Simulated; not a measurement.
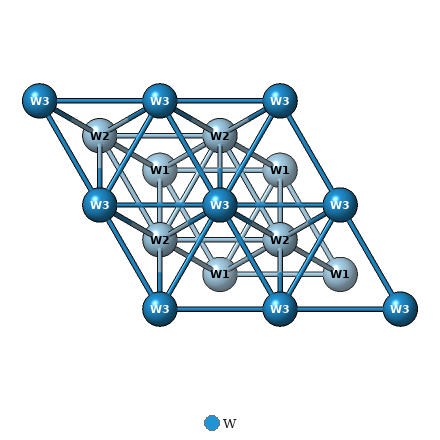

The system is O on a W(111) slab cut from the Fm-3m phase, its upper half relaxed before the scan (3 atoms of substrate and one adsorbate in a 1 × 1 cell); the picture shows it without the atoms that are moved over the map. O is moved over the surface cell; relaxed at each place: the height of the adsorbate's atoms; substrate rigid; the origin of the map has the adsorbate above W3. Places are given modulo a cell vector. The map is drawn in real space over the plane of the surface. Grid: 6 × 6 points; 10 points were computed and 26 follow by symmetry. All energies are given in eV relative to the lowest grid point. With one adsorbate in each 1 × 1 cell, its nearest image is 2.9 Å away, so neighbouring adsorbates interact. The runs have no spin polarisation; a magnetic state may lie lower. Computed with an electronic-structure code, DFT PBE, scalar-relativistic, plane waves, PAW. Settings: cutoff 420 eV, k-mesh 9×9×1, gaussian smearing 0.1 eV, no spin polarisation.

Range: position of O4 along the first surface vector from 0.000 to 0.833; position of O4 along the second surface vector from 0.000 to 0.833.

**Predict the map.**

The lowest grid point is at a threefold hollow over a second-layer W atom, (2/6, 4/6) of the cell vectors. There is a further well near a threefold hollow over a third-layer W atom, (4/6, 2/6) of the cell vectors (0.029 eV above the lowest at that grid point). The highest grid point, (0/6, 1/6) of the cell vectors [nearest 1 W at 1.72 Å], lies 1.67 eV above the lowest. On the interpolated surface the easiest way out of the lowest well to the well at a threefold hollow over a third-layer W atom, (4/6, 2/6) of the cell vectors passes a barrier of about 1 eV. At the lowest point the adsorbate has 3 W at 2.05 Å as nearest neighbours, at the highest 1 W at 1.72 Å. Its relaxed height above the top atom is 1.22 Å at the lowest and 1.66 Å at the highest point.

```
second ↓, first →   0/6   1/6   2/6   3/6   4/6   5/6
              5/6  1.67  1.63  0.78  0.78  1.63  1.67
              4/6  1.52  0.78  0.00  0.78  1.52  1.62
              3/6  1.02  0.78  0.78  1.02  0.86  0.86
              2/6  1.52  1.63  1.52  0.86  0.03  0.86
              1/6  1.67  1.67  1.62  0.86  0.86  1.62
              0/6  1.66  1.67  1.52  1.02  1.52  1.67
```

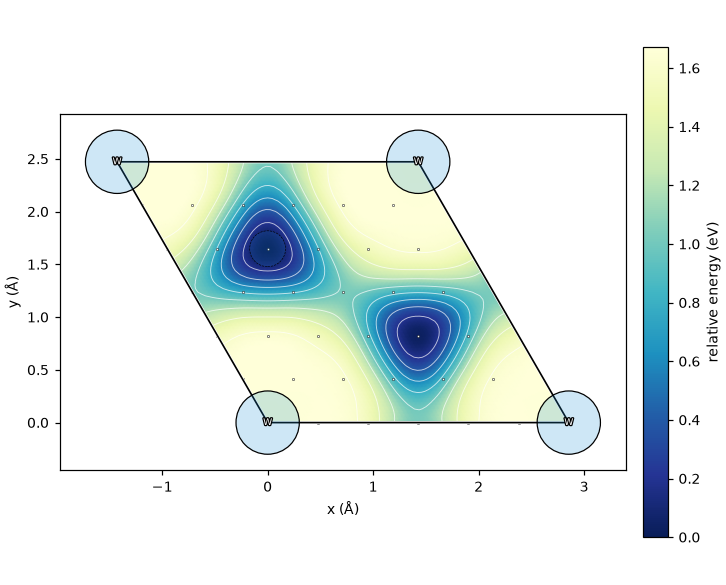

The picture shows a smooth colour map with a few white contour lines, dots at the grid points, labelled circles for the atoms of the top layer and small ones for the second layer, the outline of one cell of the plane. Between grid points the surface is interpolated.

Each point was launched as `dft run input.yaml --threads 1 --pin off --max-ram 3072MiB --backend cpu --events-out ev --progress --plain --runs-dir out`. Time for the 10 points that were run: 17 min on 1 thread of AMD EPYC 7571 (shared host).

PAW datasets: the set soft_1.
